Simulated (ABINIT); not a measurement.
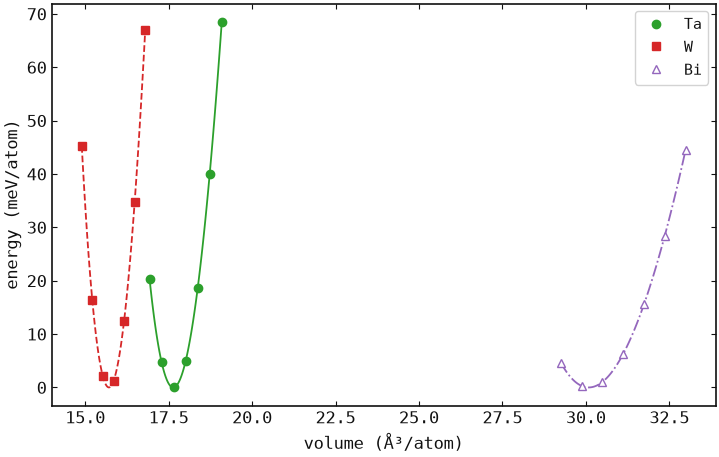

The plot gives the computed energy against volume, with one curve for each element, for Bi, Ta and W (all in space group Im-3m (No. 229)).

Calculation (ABINIT 10.8.3): plane-wave DFT, no spin polarisation; energies at scaled volumes of the given cell, shape and fractions fixed, counted from the fit's minimum, third-order Birch-Murnaghan fit. Level: PBEsol.

- occupations: Fermi–Dirac
- smearing width: 0.05 eV
- potentials: PseudoDojo NC SR PBEsol v0.4.1 standard

Settings that differ: Ta: wave cutoff 789 eV, k mesh 11×11×11; W: wave cutoff 1010 eV, k mesh 12×12×12; Bi: wave cutoff 898 eV, k mesh 9×9×9.

Question: Order the curves by fitted equilibrium volume, smallest first.

Answer: W 15.709, Ta 17.638, Bi 30.085 Å³/atom.

Question: Order the curves by fitted bulk modulus, smallest first.

Answer: Bi 60.7, Ta 211.6, W 316.9 GPa.

Limits of the calculation: pressures at fixed basis lie under the slope of the energies; spin-orbit coupling left out, heavy elements (Bi).

Cost: 3 timed runs behind this (PBEsol equation of state) needed 80 s to 1.9 min of wall time each, on one thread of Arm Neoverse V1 or Intel Xeon Platinum 8488C (Sapphire Rapids). Launch command: `abinit run.abi > log 2>&1`. The hosts were shared with other jobs.
